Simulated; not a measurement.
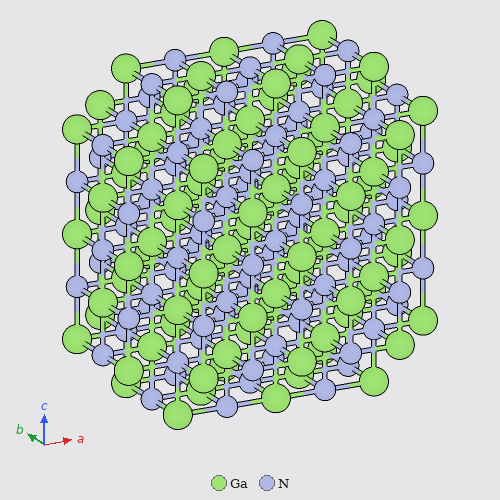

GaN (space group Fm-3m, No. 225): the geometry relaxed (final pressure about 68 GPa) with DFT, PAW plane waves, r2scan.

Bonds are taken as Ga–N below 2.2 Å; no other contact counts. The graph is simplified in the usual way: terminal and isolated atoms are pruned, two-connected atoms become edges.

Q: What kind of net remains, and which atoms are its nodes?

A: A uninodal 6-connected, three-periodic net: Ga and N are 6-connected nodes.

Q: Which named net is it?

A: It is the pcu net, known from NaCl, ReO3 and the B-X framework of perovskite.

Q: Is the net interpenetrated?

A: It is a single net, without interpenetration.

Q: How many nodes does the smallest cycle have?

A: Four.

Q: Give the point symbol of each node (shortest cycle at each angle).

A: Ga and N: 4¹²·6³.

The simplified net, drawn on the atoms' positions. Nodes are coloured by element. Short stubs are edges that leave the cut-out.

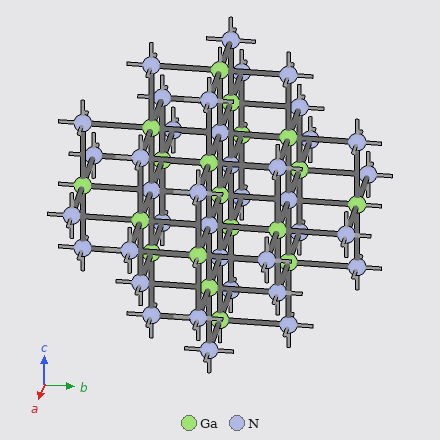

Time and hardware: the run behind this (2 atoms in its input) took 16 s on 2 threads of AMD EPYC 7R43 (Zen 3), with a peak memory of 0.44 GiB. Command: `dft run input.yaml --threads 2 --pin off --max-ram 3584MiB --backend cpu --events-out ev --progress --plain --runs-dir out`. The host was shared with other jobs. The program was a development build.
